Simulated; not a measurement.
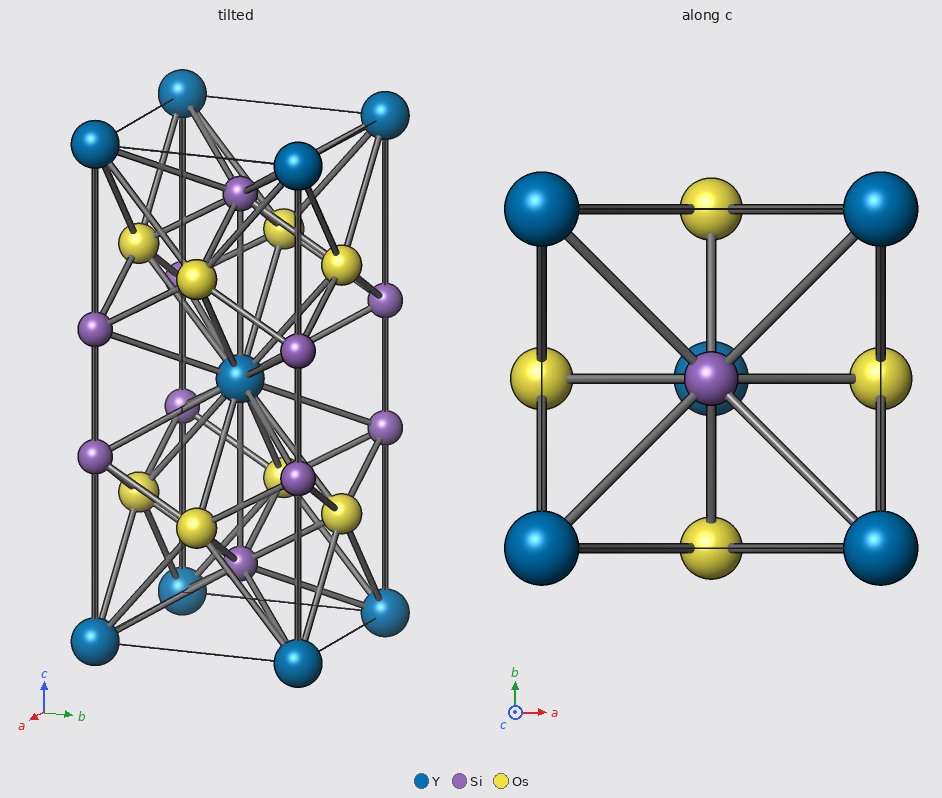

We look at a ball-and-stick model of the crystal slightly off an axis and along the c axis. One conventional unit cell is framed, with atoms on its boundary repeated. Cell: a = 4.17 Å, b = 4.17 Å, c = 9.70 Å, α = 90.00°, β = 90.00°, γ = 90.00°.

It goes back to a structure as deposited in the Crystallography Open Database. Earlier steps of the study may have refined or changed the cell and positions. It went into a calculation with the program.

### What can be read from this drawing?

Formula: YSi2Os2. The atoms follow space group I4/mmm (No. 139); the Bravais lattice is body-centred tetragonal. The arrangement is known as ThCr₂Si₂ type. The cell holds 10 atoms (2 Y, 4 Si, 4 Os), Z = 2. Around each Y lie ten Si and eight Os (about 3.2 to 3.6 Å to Si, 3.2 Å to Os). The coordination shell of Si holds five Y, four Os and one Si (about 3.2 to 3.6 Å to Y, 2.4 Å to Os, 2.5 Å to Si). Some metal-metal contacts may not be counted. The bonds build a three-dimensional framework.

Computational set-up: DFT LDA, scalar-relativistic, plane waves, PAW, a basis cut at 420 eV, k-points about 0.18 Å⁻¹ apart, Gaussian smearing of 0.1 eV, no spin polarisation.

### What does the calculation say: metal or gapped?

No gap: in this calculation bands cross the Fermi level.

### What are the atomic charges by Bader's partition?

Y +1.66 e; Si +0.45 e; Os -1.28 e.

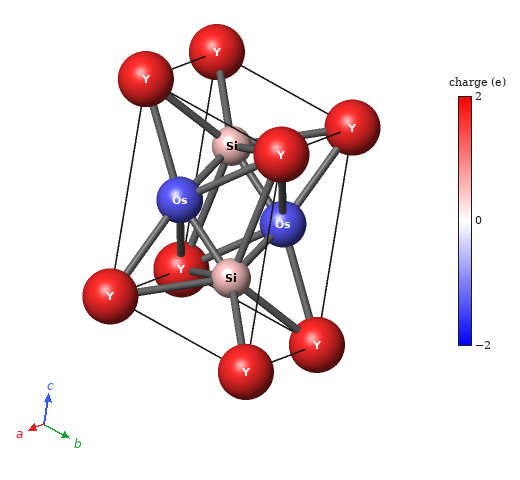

The atoms coloured by those charges. The run's cell of 5 atoms is drawn in a reduced setting, so axes and origin can differ from the first picture.

### Is the structure relaxed at this level of theory?

No. The largest force is 0.37 eV/Å, on Si. The pressure is -8.7 GPa, so the cell would contract.

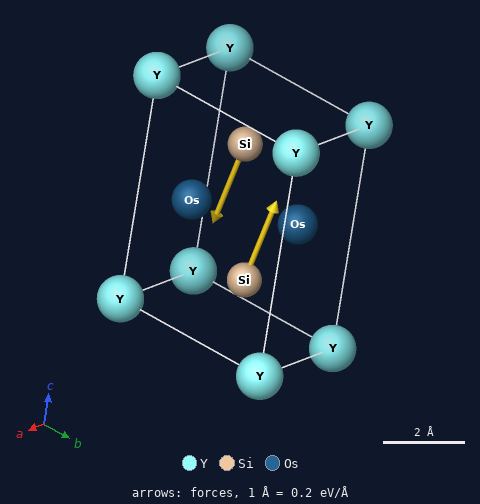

The forces as arrows. The run's cell of 5 atoms is drawn in a reduced setting, so axes and origin can differ from the first picture.

Cost: the LDA single point behind this (5 atoms in its input) took 2.3 min of wall time on one thread of Arm Neoverse V1. Launch command: `dft run input.yaml --threads 1 --pin off --max-ram 2560MiB --backend cpu --events-out ev --progress --plain --runs-dir out`. The host was shared with other jobs. The program was a development build.
